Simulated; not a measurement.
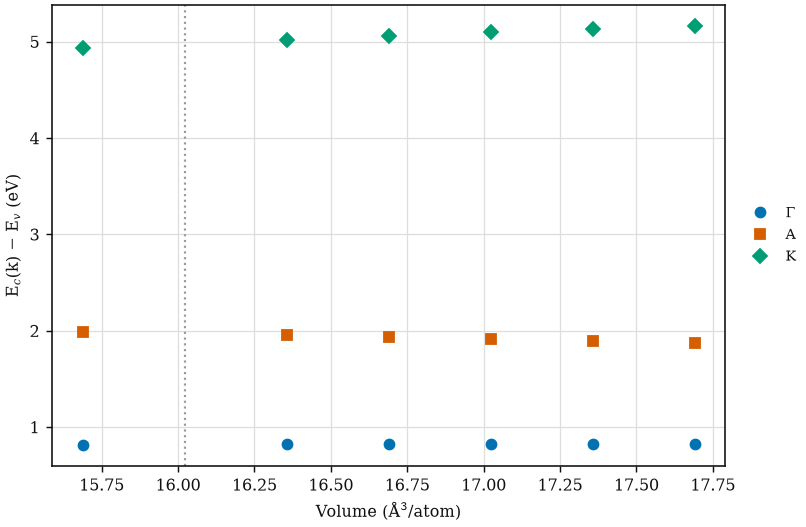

Lowest conduction level at each named k point, counted from the valence-band top at Γ. One run is left out (dotted line).

System: ZnO, space group P6_3/mmc, 4 atoms in the cell. The cell is scaled at fixed shape and fractional positions. At 16.69 Å³/atom, a = 3.288 Å, c = 7.130 Å (hexagonal axes). PBE, built-in PAW, no spin polarisation, no spin-orbit coupling, 9×9×4 k mesh, 420 eV cutoff.

| volume | Γ (eV) | A (eV) | K (eV) |
| --- | --- | --- | --- |
| 15.69 Å³/atom | 0.82 | 1.99 | 4.93 |
| 16.36 Å³/atom | 0.82 | 1.95 | 5.02 |
| 16.69 Å³/atom | 0.82 | 1.93 | 5.06 |
| 17.02 Å³/atom | 0.82 | 1.91 | 5.10 |
| 17.36 Å³/atom | 0.82 | 1.89 | 5.14 |
| 17.69 Å³/atom | 0.82 | 1.87 | 5.17 |

Fill in the row for 16.02 Å³/atom.

Fits through the other points against the logarithm of the volume give 0.82 eV at Γ, 1.97 eV at A and 4.98 eV at K (straight lines). The run itself gives 0.82, 1.97 and 4.98 eV, within 0.01 eV of the estimates.

What are the deformation potentials dE/d ln V?

Straight lines against ln V have slopes of 0.0 eV at Γ, −1.0 eV at A and +2.0 eV at K.

LDA, GGA and most meta-GGA functionals understate gaps. The usual form of ZnO is wurtzite.

Wall-clock times with 4 atoms in the input: PBE single point (6 runs), 1.4 to 1.6 s each on 2 threads of Arm Neoverse V1; PBE band structure, 7.3 s on one thread of Intel Xeon at 2.3 GHz. Each time covers all that its run computed. The hosts were shared with other jobs. The program was a development build.
